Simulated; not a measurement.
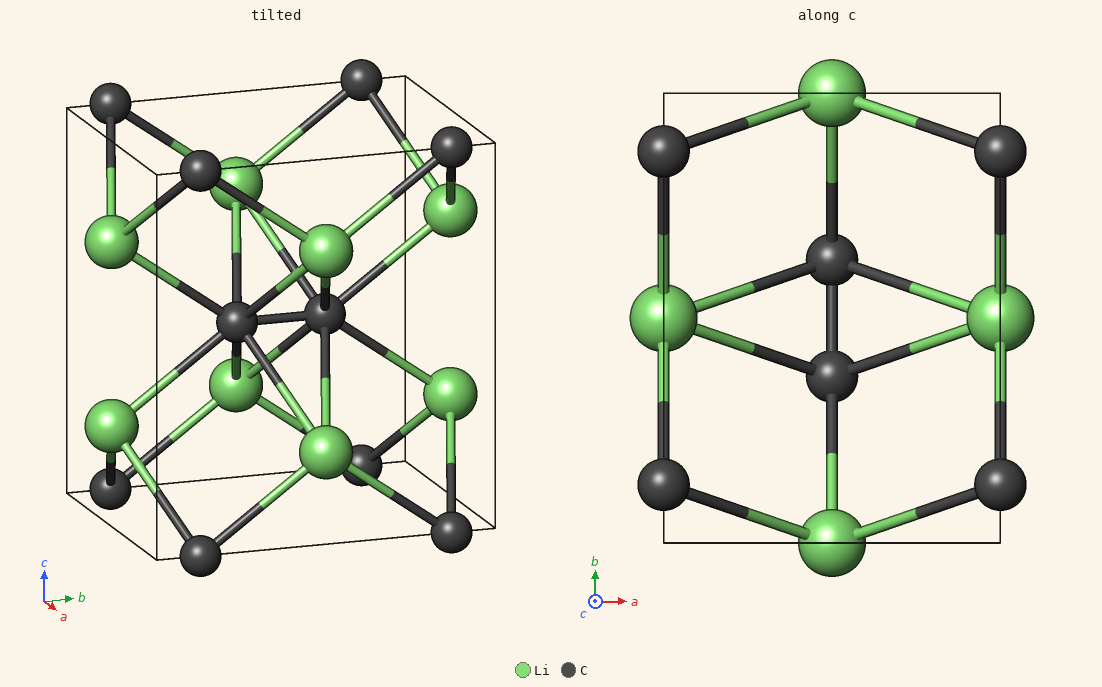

The image is a ball-and-stick drawing of a crystal, viewed slightly off an axis and along the c axis. The wireframe shows the conventional unit cell.

LiC, space group Immm (No. 71), a = 3.611 Å, b = 4.822 Å, c = 5.358 Å, α = 90.00°, β = 90.00°, γ = 90.00°. It goes back to a structure listed in the Materials Project. Earlier steps of the study, as a rule a relaxation of our own, may have changed the cell and positions, so they can lie some per cent off the listed ones. It was the input of a calculation with the program.

This one geometry was computed with an electronic-structure code (DFT, plane waves, PAW) at three levels of theory: PBE, r2SCAN and HSE06. It was relaxed beforehand with r2SCAN.

### Which level gives the highest pressure at this volume, and what does that say about its equilibrium volume?

Highest: PBE (1.2 GPa), which points to the largest equilibrium volume. Lowest, with the smallest volume: HSE06 (-0.6 GPa). Levels within 0.5 GPa of each other can't be told apart.

### How does the band gap change with the level of theory?

PBE: a gap of 3.33 eV, indirect; r2SCAN: a gap of 3.76 eV, indirect; HSE06: a gap of 4.73 eV, direct.

### Collect the results in a table.

| level | cutoff (eV) | k-mesh of the run's cell | gap (eV) | pressure (GPa) |
| --- | --- | --- | --- | --- |
| PBE | 420 | 8×8×8 | 3.33 | 1.2 |
| r2SCAN | 500 | 8×8×8 | 3.76 | 0.0 |
| HSE06 | 420 | 6×6×6 | 4.73 | -0.6 |

Gaps are taken on the k-mesh, the band path or extra points of each run.

Wall-clock times with 4 atoms in the input: PBE single point, 1.1 s; r2SCAN single point, 2.7 s; HSE06 single point, 31 s. They ran on 4 threads of Arm Neoverse V2. Launch command: `dft run input.yaml --threads 4 --pin off --max-ram 4608MiB --backend cpu --events-out ev --progress --plain --runs-dir out`. Each time covers all that its run computed. The hosts were shared, so the times are rough. The program was a development build.
